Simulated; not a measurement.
**Two runs on Mo**

System: Mo (C2/m, 1 atom in the cell).
Method of run A: DFT r2SCAN, scalar-relativistic, plane waves, PAW, no spin polarisation.

The structure derives from a Materials Project entry. Text and figures count atoms from 1; the logs count them from 0 in places.

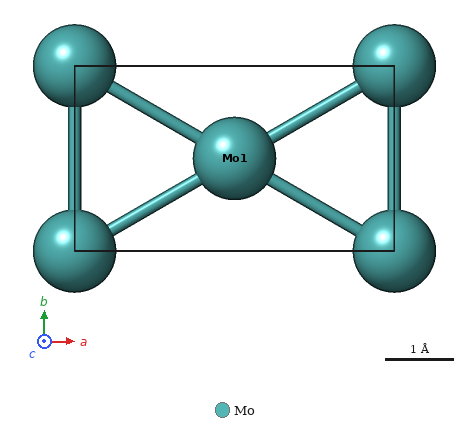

Figure 1. The structure (ball-and-stick view of the cell 2 times as large as that of the calculation, set on its symmetry axes, along the c axis; atoms are numbered from 1 in the order of the input).

Input, run A:
```yaml
crystal:
  lattice:
    - [2.7488179333, 0.0, 0.0]
    - [-1.3744089666, 2.3805461606, -0.089270481]
    - [0.0, -0.0950212704, 2.5339005437]
  atoms:
    - { symbol: Mo, position: [0.0, 0.0, 0.5] }
basis:
  ecutwfc: 500
kpoints:
  mp_grid: { grid: [24, 24, 24] }
hamiltonian:
  xc: r2scan
scf:
  occupations: { method: gaussian, width: 0.15 }
output:
  forces: true
  stress: true
  eigenvalues: true
```

Launched with:
```bash
dft run input.yaml --threads 1 --pin off --max-ram 2560MiB --backend cpu --events-out ev --progress --plain --runs-dir out
```

Hardware: 1 thread of Intel Xeon (Granite Rapids), 192 GiB of memory available, shared host.

Output, shortened to warnings, some set-up lines, iterations and results (run A):
```
Basis set: ecut = 500 eV, 409 PW (Γ), exchange–correlation on 96×96×80 points (64 copies of the dense FFT grid, shifted against one another)
Symmetry: 4 space group operations
k-points: 3614 of 13824
Initial density: superposition of atomic densities (neutral atoms: chi_scale 0, normalization atom), corrected by the library's trained network
[...]
SCF iter   1: F=—  HF=-4966.696203 eV  |F-HF|=—  |Δ(HF+E_count)|=         —  Δρ=1.22e-2  dr2=1.44e-2  dr2_τ=1.52e-2  ethr=1.77e-3  ⟨swp⟩=5.0  Hψ=243654  notcnv=0
SCF iter   2: F=—  HF=-4966.696664 eV  |F-HF|=—  |Δ(HF+E_count)|=   4.62e-4  Δρ=6.66e-3  dr2=3.76e-3  dr2_τ=1.82e-4  ethr=1.03e-4  ⟨swp⟩=1.4  Hψ=74866  notcnv=0
SCF iter   3: F=—  HF=-4966.696577 eV  |F-HF|=—  |Δ(HF+E_count)|=   8.79e-5  Δρ=6.22e-4  dr2=2.71e-5  dr2_τ=3.00e-6  ethr=2.69e-5  ⟨swp⟩=2.9  Hψ=64066  notcnv=0
SCF iter   4: F=—  HF=-4966.696604 eV  |F-HF|=—  |Δ(HF+E_count)|=   2.76e-5  Δρ=1.71e-4  dr2=3.86e-6  dr2_τ=1.09e-6  ethr=1.93e-7  ⟨swp⟩=2.0  Hψ=64326  notcnv=0
SCF iter   5: F=—  HF=-4966.696603 eV  |F-HF|=—  |Δ(HF+E_count)|=   8.94e-7  Δρ=4.77e-5  dr2=1.46e-7  dr2_τ=3.23e-8  ethr=2.76e-8  ⟨swp⟩=2.1  Hψ=57431  notcnv=0
SCF iter   6: F=-4966.696603 eV  HF=-4966.696603 eV  |F-HF|=1.73e-8  |Δ(HF+E_count)|=   1.17e-7  Δρ=1.79e-5  dr2=1.41e-8  dr2_τ=2.17e-9  ethr=7.14e-10  ⟨swp⟩=5.0  Hψ=178768  …
SCF 1 converged in 6 iterations: F = -4966.696603 eV  dr2 = 1.41e-8
SCF converged after 6 iterations
Free energy (F): -4966.696603 eV
Harris-Foulkes:  -4966.696603 eV  (|F-HF|=1.73e-8)
Internal energy: -4966.686059 eV  (E = F + TS)
E sigma→0 (E₀):  -4966.691331 eV
Entropy (-TS):   -0.010544 eV (-10.544 meV/atom)
Fermi energy:    19.623311 eV
--- Per-component energies (eV) ---
  E_band       = -84.485971
  E_kinetic    = 440.894971
  E_local      = -857.193217  (includes V_loc(G=0)·N_el)
  E_nonlocal   = 144.138394
  E_hartree    = 285.894723
  E_xc         = -178.040158
  E_vxc        = -255.737628  (∫ρ·V_xc dr)
  E_paw        = -3217.850730  (= ΣΔE_a)
  E_vpaw       = -145.436876  (= ΣTr[D̂ρ^β])
  E_aug_tail   = 0.000003  (compensation charges beyond the density's cutoff)
  E_vtau       = 17.059247  (kinetic-family band-sum trace: ∫τ·v_τ [+ j·A + Jᵃ·Aᵃ] dr)
  E_ewald      = -1584.308841
  E_core_change = -0.221204  (= ΣΔE_core)
  E_smearing   = -0.010544  (= −TS)
  E_closure    = -0.000000  (closes the sum)
  Σ components = -4966.696603   (vs F -4966.696603, Δ=0.00e0)
--- Forces (eV/Å), atoms counted from 1 ---
  atom   1  Mo     0.00000000     0.00000000     0.00000000
  max |Σ_I F_I| component: 0.00e0 eV/Å
--- Stress (GPa, compression-positive) ---
        0.256566      -0.000000      -0.000000
       -0.000000       0.503452      -7.545285
       -0.000000      -7.545261      -1.203655
  P = ⅓ Tr σ = -0.1479 GPa (-1.479 kbar)
```

For run B the input was changed thus:
```diff
-    - [-1.3744089666, 2.3805461606, -0.089270481]
-    - [0.0, -0.0950212704, 2.5339005437]
+    - [-1.3744089666, 2.3805461606, 0.1339057215]
+    - [0.0, 0.1425319056, 2.5339005437]
```

What does this change do to the results?

With the same functional and potentials, run B lies 36.6 meV per atom lower. The volume per atom goes from 16.56 to 16.53 Å³. The number of SCF iterations is the same. The plane waves at Γ go from 409 to 407.

Output, shortened to warnings, some set-up lines, iterations and results (run B):
```
Basis set: ecut = 500 eV, 407 PW (Γ), exchange–correlation on 96×96×80 points (64 copies of the dense FFT grid, shifted against one another)
Symmetry: 4 space group operations
k-points: 3614 of 13824
Initial density: superposition of atomic densities (neutral atoms: chi_scale 0, normalization atom), corrected by the library's trained network
[...]
SCF iter   1: F=—  HF=-4966.732072 eV  |F-HF|=—  |Δ(HF+E_count)|=         —  Δρ=1.23e-2  dr2=1.41e-2  dr2_τ=1.56e-2  ethr=1.77e-3  ⟨swp⟩=5.0  Hψ=243269  notcnv=0
SCF iter   2: F=—  HF=-4966.733089 eV  |F-HF|=—  |Δ(HF+E_count)|=   1.02e-3  Δρ=6.92e-3  dr2=3.80e-3  dr2_τ=1.90e-4  ethr=1.01e-4  ⟨swp⟩=1.4  Hψ=75205  notcnv=0
SCF iter   3: F=—  HF=-4966.733177 eV  |F-HF|=—  |Δ(HF+E_count)|=   8.73e-5  Δρ=6.65e-4  dr2=3.18e-5  dr2_τ=4.38e-6  ethr=2.72e-5  ⟨swp⟩=2.9  Hψ=64136  notcnv=0
SCF iter   4: F=—  HF=-4966.733205 eV  |F-HF|=—  |Δ(HF+E_count)|=   2.80e-5  Δρ=1.76e-4  dr2=4.09e-6  dr2_τ=1.11e-6  ethr=2.27e-7  ⟨swp⟩=2.0  Hψ=64151  notcnv=0
SCF iter   5: F=—  HF=-4966.733204 eV  |F-HF|=—  |Δ(HF+E_count)|=   9.10e-7  Δρ=4.76e-5  dr2=1.39e-7  dr2_τ=3.12e-8  ethr=2.92e-8  ⟨swp⟩=2.1  Hψ=56966  notcnv=0
SCF iter   6: F=-4966.733204 eV  HF=-4966.733204 eV  |F-HF|=1.41e-8  |Δ(HF+E_count)|=   1.18e-7  Δρ=1.64e-5  dr2=1.16e-8  dr2_τ=1.83e-9  ethr=7.14e-10  ⟨swp⟩=5.0  Hψ=179952  …
SCF 1 converged in 6 iterations: F = -4966.733204 eV  dr2 = 1.16e-8
SCF converged after 6 iterations
Free energy (F): -4966.733204 eV
Harris-Foulkes:  -4966.733204 eV  (|F-HF|=1.41e-8)
Internal energy: -4966.722867 eV  (E = F + TS)
E sigma→0 (E₀):  -4966.728035 eV
Entropy (-TS):   -0.010337 eV (-10.337 meV/atom)
Fermi energy:    19.684449 eV
--- Per-component energies (eV) ---
  E_band       = -84.012786
  E_kinetic    = 440.833855
  E_local      = -854.568470  (includes V_loc(G=0)·N_el)
  E_nonlocal   = 144.039780
  E_hartree    = 284.883786
  E_xc         = -178.057894
  E_vxc        = -255.752680  (∫ρ·V_xc dr)
  E_paw        = -3217.816495  (= ΣΔE_a)
  E_vpaw       = -145.385633  (= ΣTr[D̂ρ^β])
  E_aug_tail   = 0.000003  (compensation charges beyond the density's cutoff)
  E_vtau       = 17.052851  (kinetic-family band-sum trace: ∫τ·v_τ [+ j·A + Jᵃ·Aᵃ] dr)
  E_ewald      = -1585.816228
  E_core_change = -0.221204  (= ΣΔE_core)
  E_smearing   = -0.010337  (= −TS)
  E_closure    = -0.000000  (closes the sum)
  Σ components = -4966.733204   (vs F -4966.733204, Δ=0.00e0)
--- Forces (eV/Å), atoms counted from 1 ---
  atom   1  Mo    -0.00000000     0.00000000     0.00000000
  max |Σ_I F_I| component: 1.23e-32 eV/Å
--- Stress (GPa, compression-positive) ---
       -0.074956      -0.000000       0.000000
       -0.000000       0.183512      11.261472
        0.000000      11.261442      -0.582919
  P = ⅓ Tr σ = -0.1581 GPa (-1.581 kbar)
```

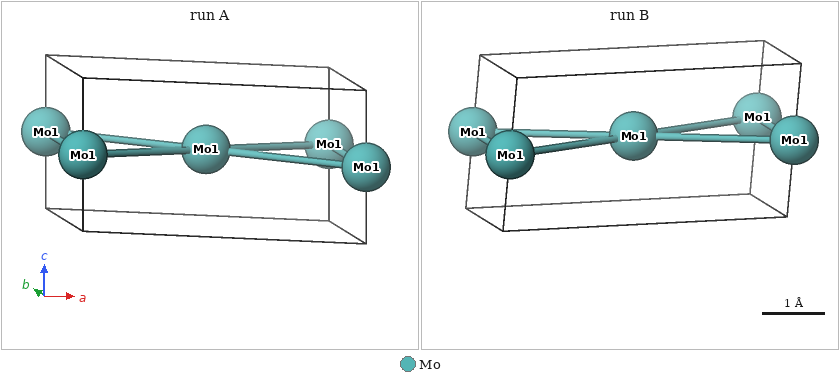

Figure 2. The two input geometries at one scale (ball-and-stick view of the cell 2 times as large as that of the calculation, set on its symmetry axes, seen slightly off an axis). No atom moves by more than 0.005 Å relative to the cell. The volume changes by −0.2 %, with a 4.764 → 4.769 Å (+0.1 %), b stays at 2.749 Å, c 2.536 → 2.538 Å (+0.1 %), β 94.3° → 83.6°.

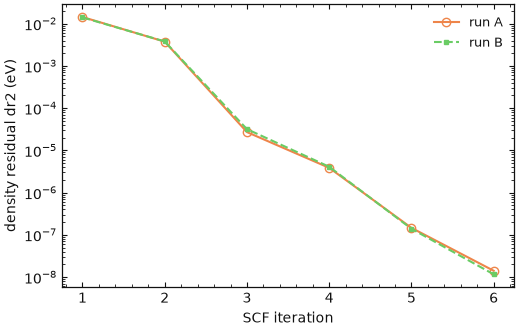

Figure 3. Convergence of the two runs: density residual dr2 against the SCF iteration. Run A takes 6 iterations in all, and run B takes 6.

The two runs side by side:

```tsv
quantity	run A	run B
outcome	converged	converged
free energy per atom (eV)	−4966.6966	−4966.7332
energy per atom, smearing taken to zero (eV)	−4966.6913	−4966.7280
gap on the mesh (eV)	0.00	0.00
pressure (GPa)	−0.15	−0.16
volume per atom (Å³)	16.56	16.53
largest force (eV/Å)	0.000	0.000
SCF iterations	6	6
irreducible k-points	3614	3614
plane waves at Γ	409	407
wall time (shared host)	36 s	36 s
```
